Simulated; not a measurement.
System: Ba₃SrTa₂O₉, space group P-3m1 (No. 164), 15 atoms in the cell.

```yaml
crystal:
  lattice:
    - [2.97358, 5.15040, 0.00000]
    - [-2.97358, 5.15040, 0.00000]
    - [0.00000, 0.00000, 7.46644]
  atoms:
    - { symbol: Ta, position: [0.33330, 0.33340, 0.16670] }
    - { symbol: Ta, position: [0.66670, 0.66660, 0.83330] }
    - { symbol: O, position: [0.16670, 0.66660, 0.33330] }
    - { symbol: O, position: [0.16670, 0.16670, 0.33330] }
    - { symbol: O, position: [0.66660, 0.16670, 0.33330] }
    - { symbol: O, position: [0.83330, 0.33340, 0.66670] }
    - { symbol: O, position: [0.33340, 0.83330, 0.66670] }
    - { symbol: O, position: [0.83330, 0.83330, 0.66670] }
    - { symbol: Sr, position: [0.00000, 0.00000, 0.50000] }
    - { symbol: Ba, position: [0.00000, 0.00000, 0.00000] }
    - { symbol: O, position: [0.50000, 0.50000, 0.00000] }
    - { symbol: O, position: [0.00000, 0.50000, 0.00000] }
    - { symbol: O, position: [0.50000, 0.00000, 0.00000] }
    - { symbol: Ba, position: [0.33330, 0.33340, 0.66670] }
    - { symbol: Ba, position: [0.66670, 0.66660, 0.33330] }
```

Computed with an electronic-structure code: DFT with PBE, PAW plane waves, no spin polarisation, 5×5×4 k mesh, 420 eV cutoff.

What does the calculation give for the electronic structure?

There is a gap; over the k points computed it is 2.18 eV. By projected weight, the top eV of the valence band is O 2p almost alone; the bottom eV of the conduction band is Ta 5d (80 %) and O 2p (20 %). The gap is of charge-transfer type, from anion p to metal d states. The upper group of valence states starts about 5.0 eV under the valence-band top, with a gap beneath it; it holds about 54 electrons a cell.

The atoms aren't at rest in this cell (largest force 7.1 eV/Å), so the relaxed material can differ. Spin-orbit coupling is left out, which matters for Ta.

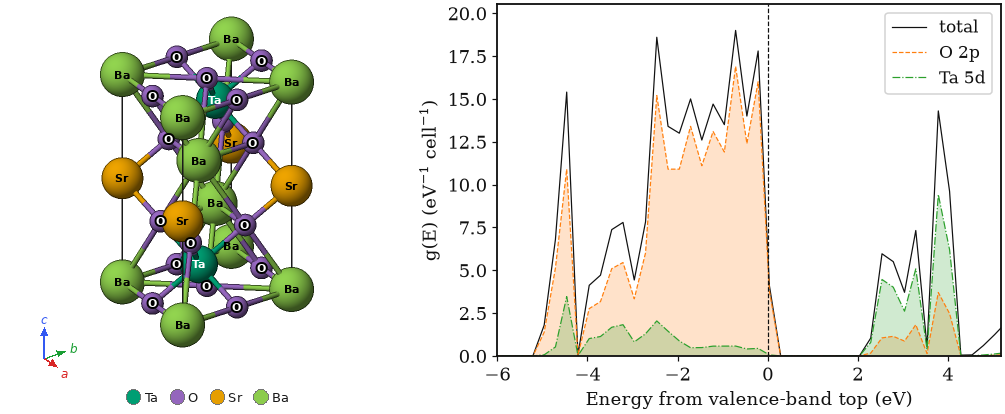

Density of states, beside the structure. Energies are counted from the top of the valence band. The partial curves are projected on Löwdin-orthogonalised atomic shells.

Timing: the run behind this (15 atoms in its input) needed 12 s on one thread (processor not recorded). The program was a development build.
